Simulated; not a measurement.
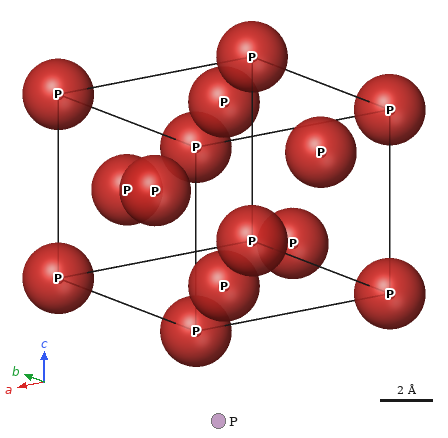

*P. Isosurface of the spin density (up minus down) at +0.08 e/Å³ (red), seen at an oblique angle.*

Space group P4/nmm; a cell that goes back to a database of computed crystals (as listed there, or changed since), not necessarily the ambient phase; spin-polarised.

Computed with DFT PBEsol, scalar-relativistic, plane waves, PAW.

In a PAW calculation such maps are meaningful between the atoms, not at the nuclei.

### Which atoms carry the moments, and with what signs?

The largest spin moments sit on P: +2.9 μB (×4) in one cell of 4 atoms: parallel main moments (a ferromagnetic arrangement) in this solution. The cell of the calculation (4 atoms) carries 12.0 μB of net spin moment.

A run of the PBEsol cell relaxation behind this (4 atoms in its input) took 65 s of wall time on 2 threads of Intel Xeon at 2.7 GHz, with a peak memory of 0.94 GiB. The host was shared, so the time is rough. The program was a development build.
